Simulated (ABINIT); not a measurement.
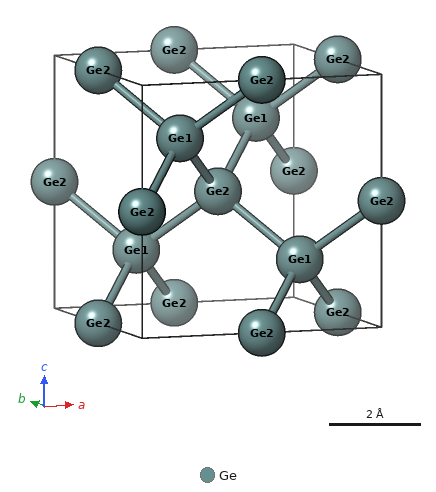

*The structure as given in the input (ball-and-stick view of the cell 4 times as large as that of the calculation, set on its symmetry axes, seen slightly off an axis; atoms are numbered from 1 in the order of the input). An atom can appear more than once, as a periodic image.*

# Ge: single-point calculation (part 1 of 2)

- system: Ge (Fd-3m, 2 atoms in the cell)
- method: Kohn-Sham DFT of a periodic cell, PBE, PseudoDojo NC SR PBE v0.4.1 standard, no spin polarisation (ABINIT 10.8.3)

The structure derives from an entry of the Crystallography Open Database.

Log
```
.Version 10.8.3 of ABINIT
 Symmetries : space group Fd -3 m (#227); Bravais cF (face-center cubic)
================================================================================
 Values of the parameters that define the memory need of the present run
     intxc =       0    ionmov =       0      iscf =       7    lmnmax =       6
     lnmax =       6     mgfft =      45  mpssoang =       3    mqgrid =    3001
     natom =       2  nloc_mem =       1    nspden =       1   nspinor =       1
    nsppol =       1      nsym =      48    n1xccc =    2501    ntypat =       1
    occopt =       3   xclevel =       2
       mpw =        3042          nfft =       91125          nkpt =          16
================================================================================
================================================================================

--------------------------------------------------------------------------------
------------- Echo of variables that govern the present computation ------------
--------------------------------------------------------------------------------
 -outvars: echo values of preprocessed input variables --------
            acell      1.8897261259E+00  1.8897261259E+00  1.8897261259E+00 Bohr
              amu      7.26100000E+01
             ecut      3.50000000E+01 Hartree
              ixc          11
         kptrlatt        6    0    0      0    6    0      0    0    6
          kptrlen      4.53611699E+01
            natom           2
            nband          18
            ngfft          45      45      45
             nkpt          16
            nstep         100
             nsym          48
           ntypat           1
           occopt           3
           prtden           0
        prtebands           0
           prteig           0
           prtvol           2
            prtwf           0
            rprim      0.0000000000E+00  2.8289100000E+00  2.8289100000E+00
                       2.8289100000E+00  0.0000000000E+00  2.8289100000E+00
                       2.8289100000E+00  2.8289100000E+00  0.0000000000E+00
          spgroup         227
           tolvrs      1.00000000E-10
           tsmear      1.83746611E-03 Hartree
            typat      1  1
           xangst      4.2433650000E+00  4.2433650000E+00  4.2433650000E+00
                       2.8289100000E+00  2.8289100000E+00  2.8289100000E+00
            xcart      8.0187977023E+00  8.0187977023E+00  8.0187977023E+00
                       5.3458651348E+00  5.3458651348E+00  5.3458651348E+00
             xred      7.5000000000E-01  7.5000000000E-01  7.5000000000E-01
                       5.0000000000E-01  5.0000000000E-01  5.0000000000E-01
            znucl       32.00000

================================================================================

 chkinp: Checking input parameters for consistency.

================================================================================
== DATASET  1 ==================================================================

--- !DatasetInfo
iteration_state: {dtset: 1, }
dimensions: {natom: 2, nkpt: 16, mband: 18, nsppol: 1, nspinor: 1, nspden: 1, mpw: 3042, }
cutoff_energies: {ecut:  35.0, pawecutdg:  -1.0, }
electrons: {nelect:   2.80000000E+01, charge:   0.00000000E+00, occopt:   3.00000000E+00, tsmear:   1.83746611E-03, }
meta: {optdriver: 0, ionmov: 0, optcell: 0, iscf: 7, paral_kgb: 0, }
...

 Exchange-correlation functional for the present dataset will be:
  GGA: Perdew-Burke-Ernzerhof functional - ixc=11
  J.P.Perdew, K.Burke, M.Ernzerhof, PRL 77, 3865 (1996)

 Real(R)+Recip(G) space primitive vectors, cartesian coordinates (Bohr,Bohr^-1):
 R(1)=  0.0000000  5.3458651  5.3458651  G(1)= -0.0935302  0.0935302  0.0935302
 R(2)=  5.3458651  0.0000000  5.3458651  G(2)=  0.0935302 -0.0935302  0.0935302
 R(3)=  5.3458651  5.3458651  0.0000000  G(3)=  0.0935302  0.0935302 -0.0935302
 Unit cell volume ucvol=  3.0555120E+02 bohr^3
 Angles (23,13,12)=  6.00000000E+01  6.00000000E+01  6.00000000E+01 degrees

 getcut: wavevector=  0.0000  0.0000  0.0000  ngfft=  45  45  45
         ecut(hartree)=     35.000   => boxcut(ratio)=   2.18535

--- Pseudopotential description ------------------------------------------------
- pspini: atom type   1  psp file is ./Ge.upf
12 -101130 2 -1 1560                          pspcod,pspxc,lmax,lloc,mmax
     nproj     2     2     2

   1.73103769E+03                                ecore*ucvol(ha*bohr**3)
--------------------------------------------------------------------------------

================================================================================

--- !BeginCycle
iteration_state: {dtset: 1, }
solver: {iscf: 7, nstep: 100, nline: 4, wfoptalg: 0, }
tolerances: {tolvrs: 1.00E-10, }
...

     iter   Etot(hartree)      deltaE(h)  residm     vres2
 ETOT  1  -176.92054345163    -1.769E+02 8.277E-01 1.283E+02
 ETOT  2  -178.60963036749    -1.689E+00 2.340E-02 1.978E+02
 ETOT  3  -178.63318079360    -2.355E-02 5.716E-03 4.394E+01
 ETOT  4  -178.63634036631    -3.160E-03 9.302E-04 2.024E+01
 ETOT  5  -178.63901817808    -2.678E-03 7.248E-04 3.293E-03
 ETOT  6  -178.63901911506    -9.370E-07 4.238E-05 3.195E-04
 ETOT  7  -178.63901915720    -4.214E-08 4.010E-05 1.840E-06
 ETOT  8  -178.63901915746    -2.593E-10 1.784E-06 4.655E-09
 ETOT  9  -178.63901915746     2.586E-12 2.008E-06 1.854E-09
 ETOT 10  -178.63901915746     3.297E-12 9.772E-08 1.968E-12

 At SCF step   10       vres2   =  1.97E-12 < tolvrs=  1.00E-10 =>converged.

 Cartesian components of stress tensor (hartree/bohr^3)
  sigma(1 1)= -6.28054367E-05  sigma(3 2)=  0.00000000E+00
  sigma(2 2)= -6.28054367E-05  sigma(3 1)=  0.00000000E+00
  sigma(3 3)= -6.28054367E-05  sigma(2 1)=  0.00000000E+00

--- !ResultsGS
iteration_state: {dtset: 1, }
comment   : Summary of ground state results
lattice_vectors:
- [  0.0000000,   5.3458651,   5.3458651, ]
- [  5.3458651,   0.0000000,   5.3458651, ]
- [  5.3458651,   5.3458651,   0.0000000, ]
lattice_lengths: [   7.56019,    7.56019,    7.56019, ]
lattice_angles: [ 60.000,  60.000,  60.000, ] # degrees, (23, 13, 12)
lattice_volume:   3.0555120E+02
convergence: {deltae:  3.297E-12, res2:  1.968E-12, residm:  9.772E-08, diffor: null, }
etotal    :  -1.78639019E+02
entropy   :   0.00000000E+00
fermie    :   1.50844258E-01
cartesian_stress_tensor: # hartree/bohr^3
- [ -6.28054367E-05,   0.00000000E+00,   0.00000000E+00, ]
- [  0.00000000E+00,  -6.28054367E-05,   0.00000000E+00, ]
- [  0.00000000E+00,   0.00000000E+00,  -6.28054367E-05, ]
pressure_GPa:   1.8478E+00
xred      :
- [  7.5000E-01,   7.5000E-01,   7.5000E-01, Ge]
- [  5.0000E-01,   5.0000E-01,   5.0000E-01, Ge]
cartesian_forces: # hartree/bohr
- [ -6.04424950E-28,   2.01474983E-28,   2.01474983E-28, ]
- [  6.04424950E-28,  -2.01474983E-28,  -2.01474983E-28, ]
force_length_stats: {min:   6.68216925E-28, max:   6.68216925E-28, mean:   6.68216925E-28, }
...

 Integrated electronic density in atomic spheres:
 ------------------------------------------------
 Atom  Sphere_radius  Integrated_density
    1        2.00000         11.55812934
    2        2.00000         11.56178850
================================================================================

 ----iterations are completed or convergence reached----

 Mean square residual over all n,k,spin=   70.059E-11; max=  97.718E-09
   0.0000  0.0000  0.0000    1  1.65605E-15 kpt; spin; max resid(k); each band:
  9.32E-16 9.32E-16 9.32E-16 1.71E-16 1.64E-16 1.56E-15 1.56E-15 1.56E-15
  5.03E-17 5.18E-17 4.98E-17 9.76E-16 9.76E-16 9.82E-16 5.35E-18 1.57E-15
  1.56E-15 1.66E-15
   0.1667  0.0000  0.0000    1  3.34692E-15 kpt; spin; max resid(k); each band:
  6.79E-16 6.66E-16 9.80E-16 5.71E-16 5.66E-16 9.75E-16 9.71E-16 1.18E-15
  6.12E-16 6.11E-16 7.06E-16 1.45E-15 9.27E-16 9.31E-16 2.31E-15 2.38E-15
  2.62E-15 3.35E-15
   0.3333  0.0000  0.0000    1  3.10831E-09 kpt; spin; max resid(k); each band:
  3.95E-16 4.02E-16 9.55E-16 1.31E-15 1.31E-15 4.82E-16 4.81E-16 9.59E-16
  6.20E-16 6.20E-16 6.92E-16 1.58E-15 7.00E-16 6.58E-16 2.66E-15 2.45E-15
  2.64E-15 3.11E-09
   0.5000  0.0000  0.0000    1  2.48720E-15 kpt; spin; max resid(k); each band:
  3.21E-16 3.18E-16 1.01E-15 1.72E-15 1.72E-15 2.10E-16 2.10E-16 9.80E-16
  6.11E-16 6.12E-16 7.34E-16 1.64E-15 5.06E-16 5.09E-16 2.49E-15 2.28E-15
  2.38E-15 1.35E-15
   0.1667  0.1667  0.0000    1  2.01157E-14 kpt; spin; max resid(k); each band:
  9.89E-16 9.90E-16 5.58E-16 1.79E-16 7.08E-16 1.28E-15 6.95E-17 1.36E-15
  1.35E-15 2.70E-16 6.53E-16 1.10E-15 9.45E-16 9.44E-16 2.07E-15 3.53E-15
  2.01E-14 7.24E-15
   0.3333  0.1667  0.0000    1  1.21608E-14 kpt; spin; max resid(k); each band:
  1.46E-15 6.68E-16 9.65E-16 8.38E-16 8.64E-16 1.28E-15 1.28E-16 5.30E-16
  9.25E-16 5.78E-16 9.04E-16 1.38E-15 1.16E-15 7.38E-16 2.48E-15 2.49E-15
  1.22E-14 7.43E-15
   0.5000  0.1667  0.0000    1  7.55632E-15 kpt; spin; max resid(k); each band:
  1.30E-15 4.66E-16 1.14E-15 1.44E-15 1.17E-15 9.94E-16 2.05E-16 3.68E-16
  6.15E-16 4.49E-16 7.19E-16 1.61E-15 1.20E-15 5.38E-16 2.59E-15 2.61E-15
  2.53E-15 7.56E-15
  -0.3333  0.1667  0.0000    1  1.32645E-10 kpt; spin; max resid(k); each band:
  1.06E-15 4.11E-16 7.92E-16 1.51E-15 1.00E-15 7.71E-16 7.31E-16 2.56E-16
  5.01E-16 5.47E-16 9.55E-16 1.52E-15 1.05E-15 4.59E-16 2.63E-15 2.82E-15
  4.37E-15 1.33E-10
  -0.1667  0.1667  0.0000    1  2.04675E-13 kpt; spin; max resid(k); each band:
  4.29E-16 1.07E-15 5.41E-16 1.25E-15 5.55E-16 1.21E-15 8.11E-16 2.67E-16
  9.35E-16 5.28E-16 9.72E-16 1.36E-15 1.02E-15 7.43E-16 2.12E-15 1.64E-15
  3.19E-15 2.05E-13
   0.3333  0.3333  0.0000    1  6.48779E-09 kpt; spin; max resid(k); each band:
  9.03E-16 9.04E-16 1.69E-15 1.51E-16 1.63E-15 5.23E-16 5.18E-17 2.00E-16
  9.82E-16 9.82E-16 9.72E-16 9.84E-16 6.10E-16 6.08E-16 2.44E-15 2.39E-15
  8.09E-15 6.49E-09
   0.5000  0.3333  0.0000    1  6.57874E-14 kpt; spin; max resid(k); each band:
  1.13E-15 5.02E-16 1.64E-15 1.51E-15 7.99E-16 5.04E-16 1.79E-16 3.56E-16
  7.25E-16 4.65E-16 9.79E-16 1.18E-15 7.33E-16 3.96E-16 2.77E-15 2.45E-15
  3.38E-15 6.58E-14
  -0.3333  0.3333  0.0000    1  9.77180E-08 kpt; spin; max resid(k); each band:
  4.09E-16 2.08E-16 1.48E-15 9.28E-16 3.23E-16 1.15E-15 1.14E-15 3.87E-16
  5.92E-16 3.82E-16 8.14E-16 1.26E-15 4.96E-16 2.98E-16 3.10E-15 9.07E-11
  9.77E-08 9.42E-08
   0.5000  0.5000  0.0000    1  1.08549E-14 kpt; spin; max resid(k); each band:
  1.51E-16 1.50E-16 1.87E-15 1.87E-15 9.32E-17 9.60E-17 3.22E-16 3.23E-16
  1.01E-15 1.01E-15 1.04E-15 1.04E-15 2.47E-16 1.61E-16 2.50E-15 2.50E-15
  1.09E-14 1.01E-14
   0.5000  0.3333  0.1667    1  3.07502E-13 kpt; spin; max resid(k); each band:
  1.01E-15 1.10E-15 1.04E-15 9.23E-16 5.48E-16 1.36E-15 1.79E-16 6.10E-16
  6.43E-16 5.09E-16 1.05E-15 1.22E-15 7.54E-16 9.16E-16 2.28E-15 2.19E-15
  2.77E-15 3.08E-13
  -0.3333  0.3333  0.1667    1  5.90753E-12 kpt; spin; max resid(k); each band:
```

Command: `mpirun --bind-to none -np 4 abinit run.abi > log 2>&1`.
